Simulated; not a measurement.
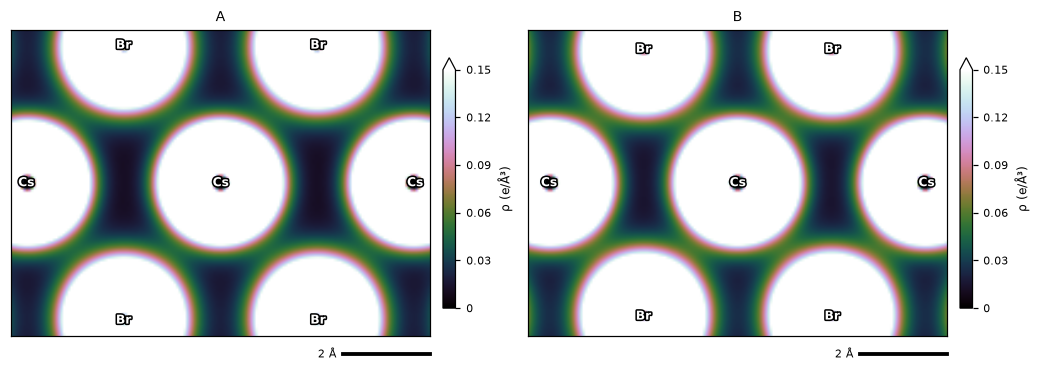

CsBr. The valence electron density of two cells that differ in size, on the (101̄) plane of each (indices in the axes of the calculation cell), at one length scale and on one colour scale: A has 44.8 Å³ an atom and B 41.0.

Computed with DFT PBE, scalar-relativistic, plane waves, PAW.

**What does the compression do to the bonding and the properties?**

From the larger cell to the smaller, the shortest Cs–Br contact goes from 3.88 to 3.76 Å, and the density at its midpoint from 0.05 to 0.06 e/Å³; the pressure goes from −0.6 to 0.4 GPa; the Kohn–Sham gap goes from 4.1 eV to 4.4 eV.

Run times: of two timed runs behind this (PBE single point; inputs of 2 atoms), the shorter took 1.9 s of wall time and the longer 2 s, on one thread of Arm Neoverse V1. The hosts were shared, and the program was a development build.
